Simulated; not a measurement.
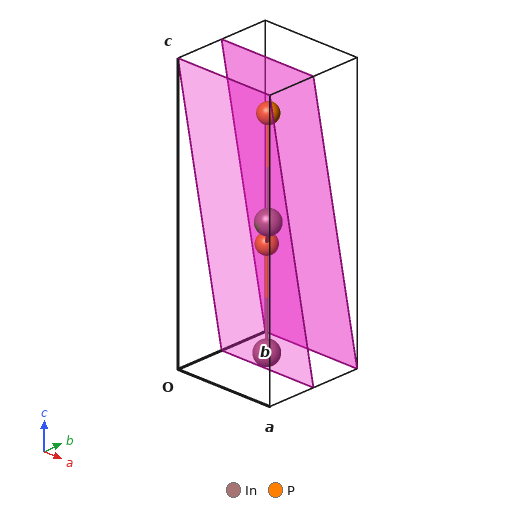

Every member of one family of equally spaced planes, hx + ky + lz = a whole number, that cuts the unit cell is shaded (one member passes through the origin O, touching the cell only at an edge or corner). Crystal: InP, the end point of a relaxation at a target pressure of 60 GPa with DFT PBE, scalar-relativistic, plane waves, PAW. Symmetry computed with spglib at a tolerance of 0.002 Å; standard conventional cell.

a = 3.561 Å, b = 3.561 Å, c = 6.373 Å, α = 90.00°, β = 90.00°, γ = 120.00°.

Q: What are the Miller indices?

A: (0 2 1), in four indices (0 2 −2 1); the opposite sign names the same planes. The member next to the origin meets the axes a never, b at 1/2, c at 1.

Q: What is the spacing?

A: d = 1.499 Å.

Q: Which atoms of the cell lie in these planes (within 0.03 Å)?

A: No atom.

Time and hardware: the run behind this (4 atoms in its input) took 3 min (wall time) on one thread of Arm Neoverse N1, with a peak memory of 0.38 GiB. The host was shared with other jobs. The program was a development build.
